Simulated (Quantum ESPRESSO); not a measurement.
System: MgI₂ (space group P-3m1).

How it was computed, with Quantum ESPRESSO 7.5: plane-wave DFT, no spin polarisation; energies at scaled volumes of the given cell, shape and fractions fixed, counted from the fit's minimum, third-order Birch-Murnaghan fit. All runs: no spin polarisation.

- occupations: Fermi–Dirac
- smearing width: 0.05 eV

Settings that differ: r2SCAN: density cutoff 4080 eV, wave cutoff 1020 eV, k mesh 4×4×2, potentials SG15-PBE-1.2; PBEsol: density cutoff 4900 eV, wave cutoff 612 eV, k mesh 8×8×4, potentials GBRV-1.5-PBEsol.

Predict the energy against volume, with one curve for each functional. The cases: r2SCAN; PBEsol.

The fitted equilibrium volumes, smallest first, are PBEsol 33.128, r2SCAN 33.879 Å³/atom. The fitted bulk moduli, smallest first, are PBEsol 31.8, r2SCAN 32.6 GPa.

r2SCAN:
| volume (Å³/atom) | energy (meV/atom) |
| --- | --- |
| 32.00 | 11.83 |
| 32.68 | 4.62 |
| 33.36 | 0.84 |
| 34.04 | 0.09 |
| 34.72 | 2.03 |
| 35.40 | 6.42 |
| 36.08 | 12.98 |

PBEsol:
| volume (Å³/atom) | energy (meV/atom) |
| --- | --- |
| 32.00 | 4.08 |
| 32.68 | 0.62 |
| 33.36 | 0.16 |
| 34.04 | 2.38 |
| 34.72 | 6.99 |
| 35.40 | 13.74 |
| 36.08 | 22.41 |

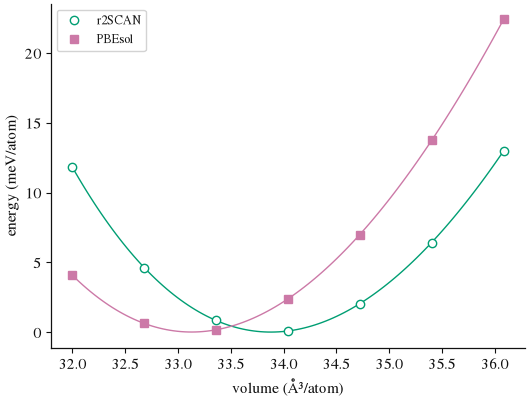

Keep in mind: coarse k mesh (r2SCAN); potentials made for another functional (r2SCAN); the atomic fractions, and in a volume scan the shape, are frozen while scaling, which makes layered, chain and framework solids too stiff.

Wall time of the runs with 3 atoms in the input: PBEsol single point (7 runs), 28 to 30 s each; r2SCAN single point (7 runs), 3 to 3.1 min each; PBEsol equation of state, 3.4 min; r2SCAN equation of state, 21 min. They ran on 2 MPI ranks of Arm Neoverse V1. Launch command: `OMP_NUM_THREADS=1 mpirun -n 2 pw.x -nk 2 -in pw.in > pw.out`. This isn't a like-for-like benchmark. The hosts were shared with other jobs, which can slow a run.
